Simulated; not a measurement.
**Ge16H2S: single-point calculation (part 2 of 2)**

Continued. System: Ge16H2S (slab, 19 atoms in the cell). Method: DFT PBE+D3(BJ), scalar-relativistic, plane waves, PAW, no spin polarisation; cutoff 420 eV, 3×3×1 k-mesh, Gaussian smearing of 0.1 eV. The structure derives from an entry of the Crystallography Open Database. It belongs to a series of runs on one base structure; here: the whole at its places in the relaxed adsorbed structure.

Geometry of the input (Å; fractional positions):
```
8.0601  0.0000  0.0000
-4.0301  6.9803  0.0000
0.0000  0.0000  24.1396
Ge 0.6667  0.3333  0.3314
Ge 0.6667  0.8333  0.3314
Ge 0.1667  0.3333  0.3314
Ge 0.1667  0.8333  0.3314
Ge 0.5000  0.5000  0.3655
Ge 0.5000  0.0000  0.3655
Ge 0.0000  0.5000  0.3655
Ge 0.0000  0.0000  0.3655
Ge 0.1043  0.3967  0.4528
Ge 0.0696  -0.1028  0.4586
Ge 0.6042  0.4232  0.4560
Ge 0.5992  -0.0988  0.4578
Ge 0.9351  0.5637  0.4945
Ge 0.9234  0.0805  0.5005
Ge 0.4237  0.5739  0.4985
Ge 0.4203  0.0742  0.4759
S  0.3933  0.1591  0.5885
H  0.3821  0.3154  0.5709
H  0.5875  0.2661  0.5912
```

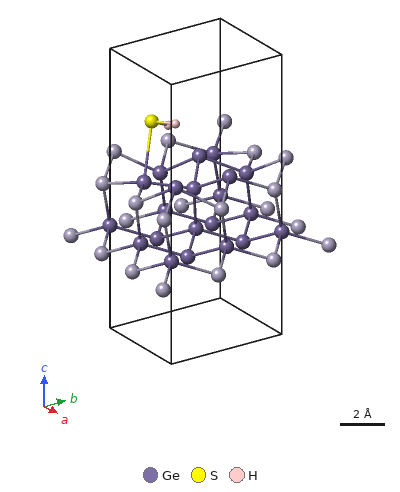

*The input geometry (ball-and-stick view of the cell of the calculation, with the vacuum cut short, seen slightly off an axis; neighbours outside the cell are drawn fainter).*

**Log, continued**
```
--- Forces (eV/Å), atoms counted from 1 ---
  atom   1  Ge     0.09316766    -0.15878392    -0.08422827
  atom   2  Ge     0.24868483    -0.12451373    -0.44835054
  atom   3  Ge     0.17525736    -0.12700455    -0.18818862
  atom   4  Ge     0.17121500     0.00346885    -0.07166695
  atom   5  Ge    -0.20881750     0.31681572     0.15168389
  atom   6  Ge     0.03948976    -0.05129743     0.08594123
  atom   7  Ge    -0.22984487     0.16684851     0.30107951
  atom   8  Ge    -0.29443449    -0.02941562     0.23034537
  atom   9  Ge    -0.02227907    -0.01416685     0.01141024
  atom  10  Ge    -0.01157188    -0.00452159    -0.00049037
  atom  11  Ge     0.00961006     0.00485788    -0.00226063
  atom  12  Ge     0.01562803     0.01667150    -0.00588212
  atom  13  Ge     0.00750396    -0.00246723     0.00518636
  atom  14  Ge     0.01369736    -0.00124465     0.00507596
  atom  15  Ge    -0.00435511     0.00123615    -0.00448259
  atom  16  Ge    -0.00652151     0.00825350     0.00375602
  atom  17  S      0.03285529     0.02489834     0.01006731
  atom  18  H      0.00305911    -0.00360579     0.00040533
  atom  19  H     -0.03234235    -0.02601664     0.00059039
  max |Σ_I F_I| component: 1.25e-5 eV/Å
--- Band table (eV; the first three rows and the last of 5) ---
  k-point 0: bands = ["-25.4666", "-25.4291", "-25.4052", "-25.3661", "-25.3513", "-25.3445", "-25.3359", "-25.3268", "-25.3171", "-25.2983", "-25.2951", "-25.2829", "-25.2713", "-25.2678", "-25.2626", "-25.2605", "-25.2434", "-25.2411", "-25.2362", "-25.2279", "-25.2191", "-25.2166", "-25.2113", "-25.1990", "-25.1949", "-25.1910", "-25.1842", "-25.1786", "-25.1770", "-25.1724", "-25.1686", "-25.1643", "-25.1599", "-25.1566", "-25.1547", "-25.1460", "-25.1385", "-25.1371", "-25.1322", "-25.1255", "-25.1184", "-25.1129", "-25.1076", "-25.0980", "-25.0954", "-25.0912", "-25.0887", "-25.0860", "-25.0781", "-25.0727", "-25.0633", "-25.0477", "-25.0395", "-25.0296", "-25.0218", "-25.0150", "-25.0118", "-24.9977", "-24.9838", "-24.9673", "-24.9615", "-24.9494", "-24.9462", "-24.9288", "-24.9265", "-24.9225", "-24.9129", "-24.9072", "-24.9052", "-24.8981", "-24.8931", "-24.8789", "-24.8648", "-24.8625", "-24.8471", "-24.8463", "-24.8434", "-24.8362", "-24.8174", "-24.8094", "-15.9047", "-12.8099", "-11.3185", "-10.9888", "-10.8938", "-10.2358", "-10.1487", "-9.4138", "-9.4026", "-8.8866", "-8.4166", "-8.2287", "-8.1426", "-7.8904", "-7.8248", "-7.2783", "-6.4524", "-6.2397", "-4.3375", "-3.7580", "-3.6868", "-3.4741", "-3.1891", "-2.8680", "-2.7732", "-2.7304", "-2.5387", "-2.5138", "-2.2702", "-2.0921", "-1.9757", "-1.5706", "-1.4947", "-1.2070", "-1.1343", "-0.9723", "-0.4554", "-0.2560", "0.0506", "0.0871", "0.2698", "0.3382", "0.4772", "0.8200", "1.0164", "1.0828", "1.2471", "1.4782", "1.6188", "2.1267", "2.2542", "2.4649", "2.5410", "2.8896", "3.1339", "3.2197", "3.4740", "3.6924", "3.8503", "4.0673"]
  k-point 1: bands = ["-25.4665", "-25.4293", "-25.4054", "-25.3678", "-25.3520", "-25.3460", "-25.3378", "-25.3280", "-25.3187", "-25.3071", "-25.2925", "-25.2793", "-25.2726", "-25.2692", "-25.2634", "-25.2608", "-25.2440", "-25.2408", "-25.2338", "-25.2260", "-25.2146", "-25.2117", "-25.2069", "-25.1999", "-25.1918", "-25.1897", "-25.1829", "-25.1789", "-25.1735", "-25.1696", "-25.1678", "-25.1657", "-25.1607", "-25.1553", "-25.1505", "-25.1472", "-25.1396", "-25.1299", "-25.1282", "-25.1214", "-25.1168", "-25.1095", "-25.1085", "-25.1006", "-25.0985", "-25.0946", "-25.0875", "-25.0857", "-25.0809", "-25.0758", "-25.0655", "-25.0555", "-25.0535", "-25.0359", "-25.0233", "-25.0195", "-24.9995", "-24.9959", "-24.9799", "-24.9674", "-24.9625", "-24.9518", "-24.9482", "-24.9308", "-24.9269", "-24.9220", "-24.9161", "-24.9060", "-24.9044", "-24.8957", "-24.8916", "-24.8866", "-24.8762", "-24.8483", "-24.8468", "-24.8458", "-24.8402", "-24.8357", "-24.8160", "-24.8081", "-15.9043", "-12.5188", "-11.7018", "-11.0275", "-10.9413", "-10.7149", "-10.1606", "-9.6184", "-9.4355", "-8.8000", "-8.4909", "-8.0952", "-7.3840", "-7.3208", "-7.0643", "-6.6128", "-6.3939", "-6.1559", "-4.6459", "-4.4155", "-4.2676", "-4.1000", "-3.9061", "-3.5714", "-3.1818", "-3.1019", "-2.8988", "-2.7391", "-2.5444", "-2.3661", "-1.8999", "-1.8370", "-1.6672", "-1.6464", "-1.5327", "-0.9812", "-0.3338", "-0.0945", "0.5182", "0.6367", "0.9757", "1.1792", "1.2674", "1.3331", "1.5898", "1.8738", "2.0327", "2.0930", "2.2364", "2.5118", "2.6957", "2.9586", "3.1374", "3.2916", "3.5122", "3.5475", "3.6699", "3.7531", "3.8236", "3.9626"]
  k-point 2: bands = ["-25.4666", "-25.4294", "-25.4054", "-25.3677", "-25.3523", "-25.3462", "-25.3392", "-25.3274", "-25.3177", "-25.3048", "-25.2951", "-25.2796", "-25.2762", "-25.2657", "-25.2615", "-25.2567", "-25.2439", "-25.2413", "-25.2353", "-25.2278", "-25.2173", "-25.2123", "-25.2052", "-25.2007", "-25.1922", "-25.1910", "-25.1819", "-25.1791", "-25.1756", "-25.1715", "-25.1646", "-25.1619", "-25.1595", "-25.1552", "-25.1534", "-25.1439", "-25.1412", "-25.1307", "-25.1291", "-25.1222", "-25.1160", "-25.1090", "-25.1058", "-25.1017", "-25.0982", "-25.0965", "-25.0889", "-25.0864", "-25.0802", "-25.0748", "-25.0668", "-25.0576", "-25.0520", "-25.0306", "-25.0261", "-25.0176", "-24.9999", "-24.9961", "-24.9806", "-24.9689", "-24.9617", "-24.9528", "-24.9494", "-24.9322", "-24.9274", "-24.9207", "-24.9121", "-24.9062", "-24.9040", "-24.8962", "-24.8929", "-24.8856", "-24.8768", "-24.8483", "-24.8468", "-24.8458", "-24.8404", "-24.8357", "-24.8160", "-24.8080", "-15.9043", "-12.5184", "-11.6977", "-11.0323", "-10.9368", "-10.7246", "-10.1555", "-9.6180", "-9.4440", "-8.7922", "-8.4674", "-8.1352", "-7.3863", "-7.3110", "-7.0554", "-6.5002", "-6.4337", "-6.2363", "-4.6496", "-4.3970", "-4.2793", "-4.0979", "-3.8973", "-3.5568", "-3.1985", "-3.0832", "-2.9361", "-2.7186", "-2.5464", "-2.3867", "-1.9037", "-1.8424", "-1.6831", "-1.6467", "-1.5106", "-0.9579", "-0.3498", "-0.0653", "0.4874", "0.6101", "1.0023", "1.1976", "1.2691", "1.3310", "1.5929", "1.8348", "2.0793", "2.1183", "2.2891", "2.5754", "2.6644", "2.9412", "3.1474", "3.2627", "3.4290", "3.5258", "3.6780", "3.7081", "3.8251", "3.8877"]
  k-point 4: bands = ["-25.4667", "-25.4296", "-25.4053", "-25.3670", "-25.3532", "-25.3455", "-25.3390", "-25.3286", "-25.3168", "-25.3022", "-25.2957", "-25.2836", "-25.2760", "-25.2680", "-25.2616", "-25.2538", "-25.2468", "-25.2365", "-25.2340", "-25.2296", "-25.2197", "-25.2155", "-25.2061", "-25.1972", "-25.1911", "-25.1859", "-25.1814", "-25.1777", "-25.1743", "-25.1699", "-25.1655", "-25.1621", "-25.1591", "-25.1529", "-25.1489", "-25.1461", "-25.1403", "-25.1339", "-25.1282", "-25.1250", "-25.1211", "-25.1144", "-25.1095", "-25.1009", "-25.0970", "-25.0942", "-25.0894", "-25.0871", "-25.0824", "-25.0731", "-25.0646", "-25.0545", "-25.0513", "-25.0357", "-25.0210", "-25.0140", "-25.0114", "-24.9964", "-24.9779", "-24.9685", "-24.9629", "-24.9525", "-24.9481", "-24.9344", "-24.9261", "-24.9205", "-24.9138", "-24.9070", "-24.9046", "-24.8947", "-24.8915", "-24.8786", "-24.8628", "-24.8610", "-24.8469", "-24.8455", "-24.8434", "-24.8361", "-24.8162", "-24.8089", "-15.9043", "-12.5015", "-11.5900", "-11.0948", "-10.9769", "-10.9625", "-10.2207", "-9.4451", "-9.4036", "-8.2133", "-8.1042", "-7.9696", "-7.8242", "-7.6955", "-7.6579", "-6.5247", "-6.3527", "-5.9412", "-4.6687", "-4.4301", "-4.3490", "-4.1975", "-3.7645", "-3.3931", "-3.2750", "-3.1645", "-3.1381", "-2.9272", "-2.8598", "-2.0344", "-1.7680", "-1.6618", "-1.4265", "-1.2964", "-1.1604", "-0.9700", "-0.4317", "0.2559", "0.3463", "0.4808", "0.6207", "0.8340", "0.9265", "1.3806", "1.5522", "1.7168", "2.0353", "2.1811", "2.4872", "2.5274", "2.8802", "2.9668", "3.0411", "3.1559", "3.3548", "3.4794", "3.5947", "3.7249", "3.8629", "3.9233"]
```

**Results in brief**

```csv
quantity,value
outcome,converged
electrons treated,232
free energy,−69651.8405 eV
"vacuum level above the Fermi level, top face",3.96 eV
"vacuum level above the Fermi level, bottom face",4.33 eV
Fermi energy,−0.566 eV
gap on the k-point mesh,0.22 eV
work function (upper face),3.96 eV
largest force (length of the vector),0.528 eV/Å
hardware,"4 threads of Intel Xeon (Granite Rapids), 32 GiB of memory available, shared host"
wall time,16 s (CPU time 61 s)
peak memory,3.4 GiB
```
